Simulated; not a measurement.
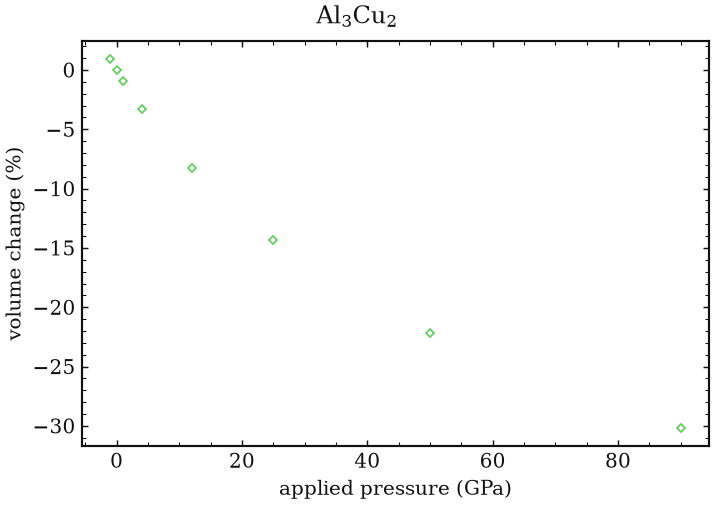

The picture above shows the volume change against applied pressure for Al₃Cu₂, space group P-3m1 (No. 164).

Structure:
```xyz
5
Lattice="4.0986 0.0000 0.0000 -2.0493 3.5495 0.0000 0.0000 0.0000 4.9821" Properties=species:S:1:pos:R:3 pbc="T T T"
Al    0.0000    0.0000    0.0000
Al    0.0000    2.3663    1.7512
Al    2.0493    1.1832    3.2309
Cu    0.0000    2.3663    4.1964
Cu    2.0493    1.1832    0.7857
```

How it was computed, with an electronic-structure code: volume, enthalpy and cell of a crystal along a series of hydrostatic pressures at zero temperature, keeping its symmetry; changes are against the given cell; the k mesh follows the cell and the gap; plane waves with PAW datasets, Γ-centred k mesh; energies extrapolated to zero smearing. Level: PBEsol, no spin polarisation.

wave cutoff 420 eV; occupations Gaussian; k mesh at zero pressure 12×12×8; smearing width at zero pressure 0.1 eV.

From this curve and the settings, what does the calculation give for the change of a, change of c and enthalpy change at the same points?

The change of a falls from 0.31 % at applied pressure −1 GPa to −11.47 % at 90 GPa. The change of c falls from 0.29 % at applied pressure −1 GPa to −10.91 % at 90 GPa. The enthalpy change rises from −0.09 eV/atom at applied pressure −1 GPa to 6.58 eV/atom at 90 GPa.

```
applied pressure (GPa)  change of a (%)  change of c (%)  enthalpy change (eV/atom)
                    -1             0.31             0.29                      -0.09
                     0             0.00             0.00                       0.00
                     1            -0.31            -0.30                       0.09
                     4            -1.12            -1.06                       0.36
                    12            -2.90            -2.74                       1.04
                    25            -5.11            -4.87                       2.08
                    50            -8.16            -7.77                       3.92
                    90           -11.47           -10.91                       6.58
```

Caveats: far from the equilibrium volume.

Run times: 8 timed runs behind this (inputs of 5 atoms) needed 27 to 62 s of wall time each (median 46 s), on one thread of AMD EPYC 9R45 (Zen 5) or Arm Neoverse V2. For example: PBEsol cell relaxation, 27 s. Launch command: `dft run input.yaml --threads 1 --pin off --max-ram 2560MiB --backend cpu --events-out ev --progress --plain --runs-dir out`. The hosts were shared, and the program was a development build.
